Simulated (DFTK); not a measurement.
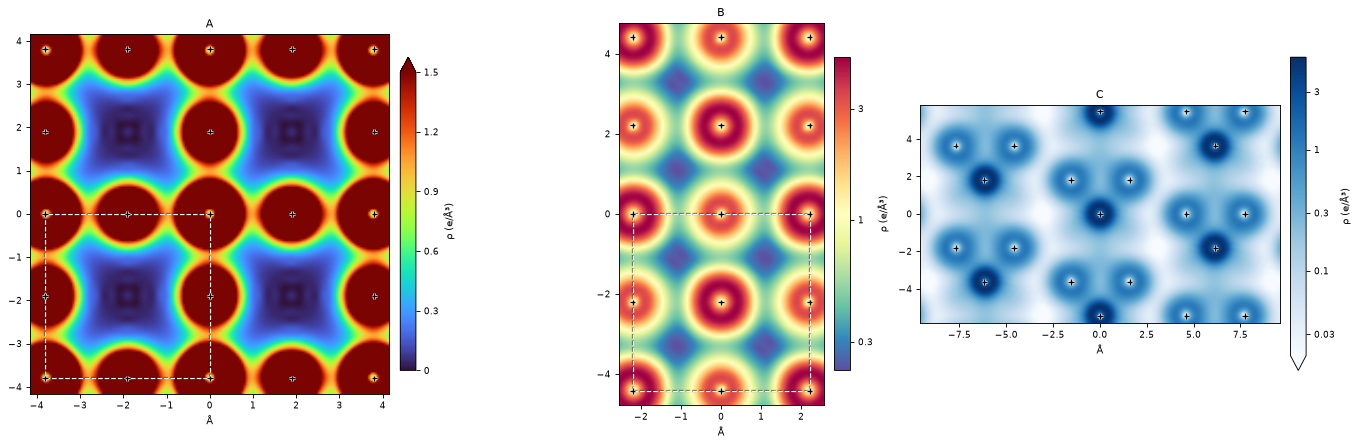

The valence pseudo-density of 3 systems, each on a plane through atoms (crosses mark nuclei in the plane).

Theory: DFTK, Kohn-Sham DFT of a periodic cell, PBEsol, dojo.nc.sr.PBEsol.v0_4_1.standard.upf.

System 1: WS₂, the (110) plane of the conventional cell. Space group R3m; not relaxed (largest force 0.6 eV/Å).

```
W S
1.0
    -1.57900    2.73491    0.00000
     3.15800    0.00000    0.00000
     0.00000    0.00000  -18.49000
W S
3 6
Direct
  0.33333 0.66667 0.66667
  0.66667 0.33333 0.33333
  0.00000 0.00000 0.00000
  0.66667 0.33333 0.75233
  0.00000 0.00000 0.41900
  0.33333 0.66667 0.08567
  0.33333 0.66667 0.91637
  0.66667 0.33333 0.58303
  0.00000 0.00000 0.24970
```

System 2: WO₃, the (100) plane of the conventional cell. Space group Pm-3m; a cell that goes back to a database of computed crystals (as listed there, or changed since), not necessarily the ambient phase; computed pressure about −2 GPa in this cell.

System 3: TaN, the (100) plane of the conventional cell. Space group Fm-3m; a cell that goes back to a database of computed crystals (as listed there, or changed since), not necessarily the ambient phase; computed pressure about −11 GPa in this cell.

```yaml
crystal:
  lattice:
    - [4.42265, 0.00000, 0.00000]
    - [0.00000, 4.42265, 0.00000]
    - [0.00000, 0.00000, 4.42265]
  atoms:
    - { symbol: Ta, position: [0.50000, 0.00000, 0.00000] }
    - { symbol: Ta, position: [0.00000, 0.50000, 0.00000] }
    - { symbol: Ta, position: [0.00000, 0.00000, 0.50000] }
    - { symbol: Ta, position: [0.50000, 0.50000, 0.50000] }
    - { symbol: N, position: [0.00000, 0.00000, 0.00000] }
    - { symbol: N, position: [0.50000, 0.50000, 0.00000] }
    - { symbol: N, position: [0.50000, 0.00000, 0.50000] }
    - { symbol: N, position: [0.00000, 0.50000, 0.50000] }
```

**Which map belongs to which system?**

Panel A is system 2, WO₃: the plane holds W and O. W–O (1.90 Å): the density is about 1.1 e/Å³ at the midpoint. Panel B is system 3, TaN: the plane holds Ta and N. Ta–N (2.21 Å): ρ is about 0.53 e/Å³ halfway. Panel C is system 1, WS₂: the plane holds W and S. W–S (2.39 Å): the density is about 0.65 e/Å³ at the midpoint.

Run times: 3 timed runs behind this (PBEsol single point; inputs of 2 to 4 atoms) took 91 s to 28 min of wall time each, on one thread of AMD EPYC 9R45 (Zen 5) or Intel Xeon 6975P-C (Granite Rapids). Launch command: `julia --threads=1 run.jl`. The hosts were shared, so the times are rough.
